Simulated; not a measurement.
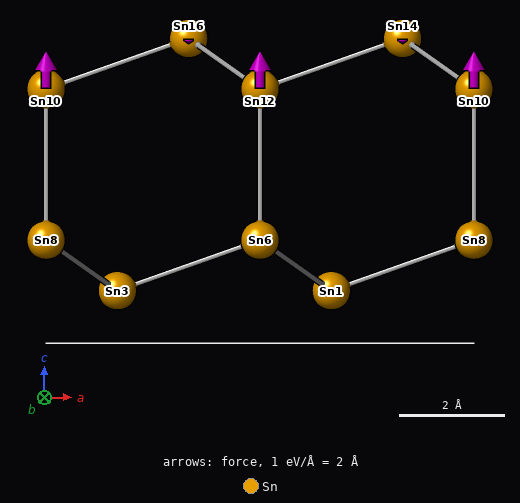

Starting geometry of a slab of composition Sn (cut from the Fd-3m phase) with the computed forces as purple arrows. A ball-and-stick model of the cell of the calculation, outlined in the plane, without the vacuum, seen along the b axis.

Case: clean slab, lower planes held. The slab is the (1 1 1) face of Sn. 8 atoms are held fixed.

Method: DFT PBE, scalar-relativistic, plane waves, PAW. Settings: plane-wave cutoff 420 eV; k-point mesh 3 × 3 × 1; occupations gaussian; smearing width 0.1 eV; no spin polarisation; dipole correction; atoms relaxed in a fixed cell; force threshold 0.03 eV/Å; at most 70 steps.

Question: What follows when this structure is relaxed?

Answer: It isn't relaxed: the largest force vector, on Sn atoms, is 0.38 eV/Å. The final displacements follow the starting forces only in part (cosine between the two patterns 0.77). Over 2 geometry steps the energy falls by 68.2 meV per cell of the calculation. Largest force component left free by the constraints: 0.38 eV/Å at the start, 0.016 eV/Å at the end. The largest moves, 0.11 Å, are those of Sn atoms. The cell doesn't change. Near-neighbour distances that change, for instance: Sn–Sn 2.882 → 2.993 Å, Sn–Sn 2.882 → 2.867 Å. Cost: 68 s on 4 threads of Arm Neoverse V1, on a shared host, peak memory 2.8 GiB.
